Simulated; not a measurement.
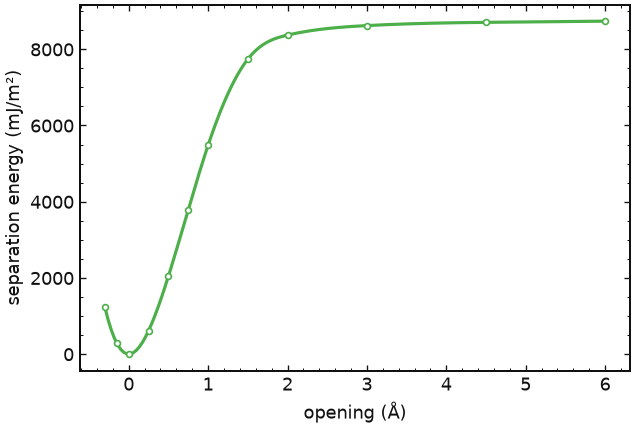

The plot gives the computed separation energy against opening for SiO₂, space group P3_121 (No. 152).

The given structure:
```xyz
18
Lattice="-4.9250 0.0000 0.0000 -2.4625 -4.2651 0.0000 0.0000 0.0000 10.8349" Properties=species:S:1:pos:R:3 pbc="T T T"
Si   -5.0759   -4.2651    8.7088
Si   -5.0759   -4.2651    3.2913
Si   -3.6182   -2.2633   10.5146
Si   -3.6182   -2.2633    5.0971
Si   -1.1558   -2.0018    1.4855
Si   -1.1558   -2.0018    6.9029
O    -6.0124   -3.1204    8.0673
O    -6.0124   -3.1204    2.6499
O    -4.1414   -3.6467    9.8732
O    -4.1414   -3.6467    4.4557
O    -4.6211   -1.7632    0.8440
O    -4.6211   -1.7632    6.2615
O    -2.1586   -2.5020    0.3211
O    -2.1586   -2.5020    5.7385
O    -3.5499   -1.1448    9.3502
O    -3.5499   -1.1448    3.9327
O    -1.6789   -0.6184    7.5444
O    -1.6789   -0.6184    2.1269
```

Method: rigid opening of a crystal across a plane by lengthening cell vector c along the normal, one cut a cell, unrelaxed, by plane-wave density functional theory with PAW datasets, free energies less that of the undisturbed cell; scalar-relativistic. Level: r2SCAN, no spin polarisation.

wave cutoff 500 eV; k mesh 5×5×2; occupations Gaussian; smearing width 0.05 eV; k shift (0, 0, 0) (mesh steps); start relaxed; height of the cut 0 (fraction of cell vector c).

From this curve and the settings, what does the calculation give for the traction and gap on the k mesh at the same points?

The traction goes from −88 GPa at opening −0.30 Å to 0 GPa at 6.00 Å, not monotonically, with a high of 71 GPa at 0.75 Å. The gap on the k mesh is zero at opening 4.50 Å and open elsewhere, at most 6.604 eV at 0.00 Å.

```json
{"opening (Å)": "-0.30", "traction (GPa)": "-88", "gap on the k mesh (eV)": "6.170"}
{"opening (Å)": "-0.15", "traction (GPa)": "-40", "gap on the k mesh (eV)": "6.498"}
{"opening (Å)": "0.00", "traction (GPa)": "0", "gap on the k mesh (eV)": "6.604"}
{"opening (Å)": "0.25", "traction (GPa)": "45", "gap on the k mesh (eV)": "5.777"}
{"opening (Å)": "0.50", "traction (GPa)": "66", "gap on the k mesh (eV)": "4.283"}
{"opening (Å)": "0.75", "traction (GPa)": "71", "gap on the k mesh (eV)": "2.596"}
{"opening (Å)": "1.00", "traction (GPa)": "63", "gap on the k mesh (eV)": "1.155"}
{"opening (Å)": "1.50", "traction (GPa)": "24", "gap on the k mesh (eV)": "0.094"}
{"opening (Å)": "2.00", "traction (GPa)": "6", "gap on the k mesh (eV)": "0.073"}
{"opening (Å)": "3.00", "traction (GPa)": "1", "gap on the k mesh (eV)": "0.038"}
{"opening (Å)": "4.50", "traction (GPa)": "0", "gap on the k mesh (eV)": "0.000"}
{"opening (Å)": "6.00", "traction (GPa)": "0", "gap on the k mesh (eV)": "0.011"}
```

Keep in mind: gap closes along the scan on a mesh chosen for the insulator; odd k mesh can miss points on the zone edge.

Time and hardware: 12 of the runs behind this (r2SCAN single point; inputs of 18 atoms) took 17 s to 2.2 min of wall time each (median 58 s), on 2 threads of Arm Neoverse V1. Launch command: `dft run input.yaml --threads 2 --pin off --max-ram 5120MiB --backend cpu --events-out ev --progress --plain --runs-dir out`. The hosts were shared, so the times are rough. The program was a development build.
